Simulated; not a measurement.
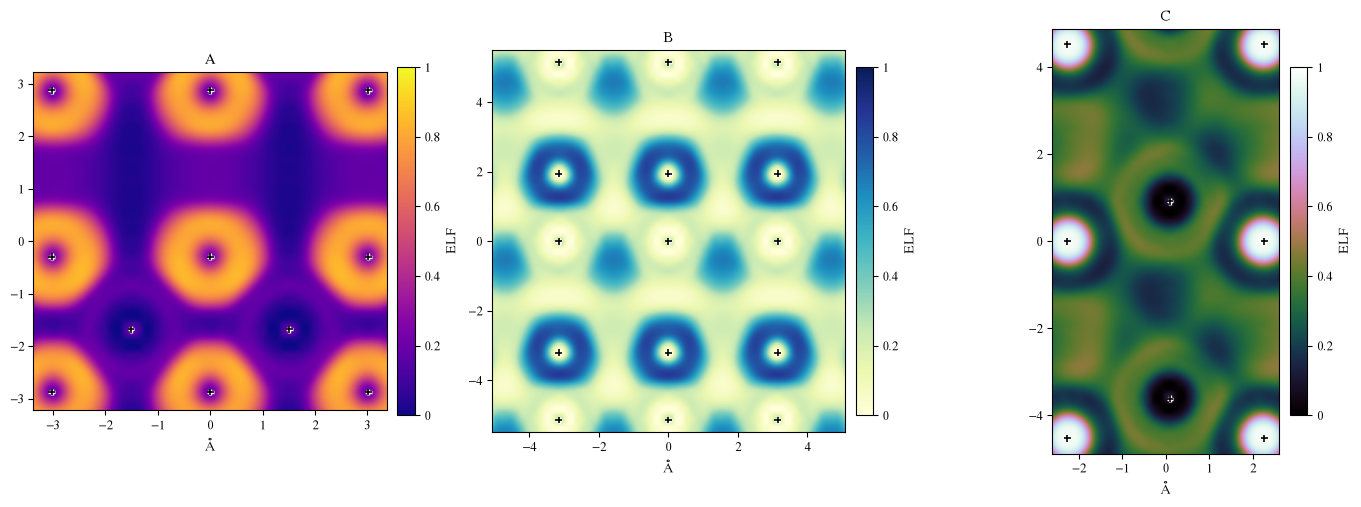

The electron localisation function of 3 systems, each on a plane through atoms (crosses mark nuclei in the plane).

Computed with an electronic-structure code, DFT LDA, scalar-relativistic, plane waves, PAW.

System 1: Ga₂O₃, the (100) plane of the conventional cell. Space group C2/m.

```yaml
crystal:
  lattice:
    - [12.12406, 0.00000, 0.00821]
    - [0.00000, 3.01809, 0.00000]
    - [-1.37200, 0.00000, 5.58574]
  atoms:
    - { symbol: Ga, position: [0.09076, 0.00000, 0.79516] }
    - { symbol: Ga, position: [0.59076, 0.50000, 0.79516] }
    - { symbol: Ga, position: [0.40924, 0.50000, 0.20484] }
    - { symbol: Ga, position: [0.90924, 0.00000, 0.20484] }
    - { symbol: Ga, position: [0.15888, 0.50000, 0.31429] }
    - { symbol: Ga, position: [0.65888, 0.00000, 0.31429] }
    - { symbol: Ga, position: [0.34112, 0.00000, 0.68571] }
    - { symbol: Ga, position: [0.84112, 0.50000, 0.68571] }
    - { symbol: O, position: [0.16571, 0.00000, 0.10948] }
    - { symbol: O, position: [0.66571, 0.50000, 0.10948] }
    - { symbol: O, position: [0.33429, 0.50000, 0.89052] }
    - { symbol: O, position: [0.83429, 0.00000, 0.89052] }
    - { symbol: O, position: [0.17306, 0.00000, 0.56214] }
    - { symbol: O, position: [0.67306, 0.50000, 0.56214] }
    - { symbol: O, position: [0.32694, 0.50000, 0.43786] }
    - { symbol: O, position: [0.82694, 0.00000, 0.43786] }
    - { symbol: O, position: [0.49634, 0.00000, 0.25569] }
    - { symbol: O, position: [0.99634, 0.50000, 0.25569] }
    - { symbol: O, position: [0.00366, 0.50000, 0.74431] }
    - { symbol: O, position: [0.50366, 0.00000, 0.74431] }
```

System 2: CoGe, the (010) plane of the conventional cell. Space group P2₁3; a generated structure, not necessarily the stable one; computed without spin polarisation.

System 3: GaN, the (100) plane of the conventional cell. Space group P6₃mc; a generated structure, not necessarily the stable one.

```
Ga N
1.0
     3.15163    0.00000    0.00000
    -1.57581    2.72939    0.00000
     0.00000    0.00000    5.13820
Ga N
2 2
Direct
  0.33333 0.66667 0.00280
  0.66667 0.33333 0.50280
  0.33333 0.66667 0.37920
  0.66667 0.33333 0.87920
```

> Which map belongs to which system?

Panel A is system 1, Ga₂O₃: the plane holds Ga and O. Ga–O (1.93 Å): the ELF peaks at about 0.85 in the valence shell of O, 0.6 Å from its nucleus, and is about 0.35 at the midpoint. Panel B is system 3, GaN: the plane holds Ga and N. Ga–N (1.93 Å): the ELF peaks at about 0.85 in the valence shell of N, 0.7 Å from its nucleus, and is about 0.50 at the midpoint. Panel C is system 2, CoGe: the plane holds Co and Ge. Co–Ge (2.35 Å): the ELF is about 0.40 at the midpoint.

Time and hardware: 3 timed runs behind this (LDA cell relaxation; inputs of 4 to 10 atoms) took 5.3 to 53 s of wall time each, on 8 to 16 threads of Arm Neoverse N1. Launch command of the longest: `dft run input.yaml --threads 8 --pin off --max-ram 16384MiB --backend cpu --events-out ev --progress --plain --runs-dir out`. The hosts were shared, and the program was a development build.
